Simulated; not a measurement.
Take the following structure.

```
Nb Pd
1.0
     3.87000    0.00000    0.00000
     0.00000    3.87000    0.00000
     0.00000    0.00000    7.96000
Nb Pd
2 6
Direct
  0.00000 0.00000 0.00000
  0.50000 0.50000 0.50000
  0.00000 0.50000 0.25000
  0.50000 0.00000 0.25000
  0.50000 0.50000 0.00000
  0.50000 0.00000 0.75000
  0.00000 0.50000 0.75000
  0.00000 0.00000 0.50000
```

### Interpret the file: composition, symmetry and coordination.

The stoichiometry is NbPd3. The atoms follow space group I4/mmm (No. 139); the Bravais lattice is body-centred tetragonal. The cell has 8 atoms, namely 2 Nb, 6 Pd. Nb is linked to twelve Pd in a cuboctahedral arrangement at 2.74 to 2.78 Å. Around each Pd lie eight Pd and four Nb in a cuboctahedral arrangement (2.74 to 2.78 Å to Pd, 2.74 to 2.78 Å to Nb). The bonds build a three-dimensional framework.

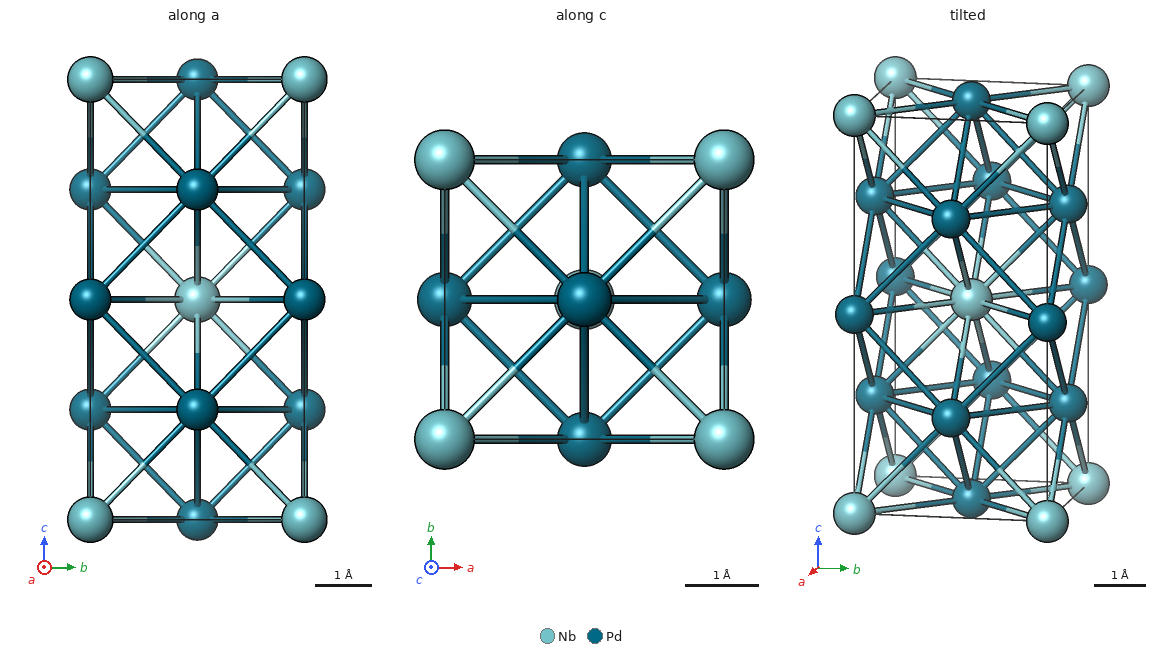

Ball-and-stick representation of a periodic structure, projected along the a axis, along the c axis and slightly off an axis. The wireframe shows the conventional unit cell. Colours: niobium teal, palladium blue.

It goes back to a structure as deposited in the Crystallography Open Database. Earlier steps of the study, as a rule a relaxation of our own, may have changed the cell and positions, so they can lie some per cent off the listed ones. It was the input of a calculation with the program.

At this level of theory the run's own cell isn't at rest (compressed, at 6 GPa), so its distances can differ from those at equilibrium, the more so the softer the solid.

Run time: a run of the r2SCAN single point behind this (4 atoms in its input) took 13 s of wall time on one thread of Arm Neoverse V1, with a peak memory of 0.57 GiB. Command: `dft run input.yaml --threads 1 --pin off --max-ram 2560MiB --backend cpu --events-out ev --progress --plain --runs-dir out`. The host was shared with other jobs. The program was a development build.
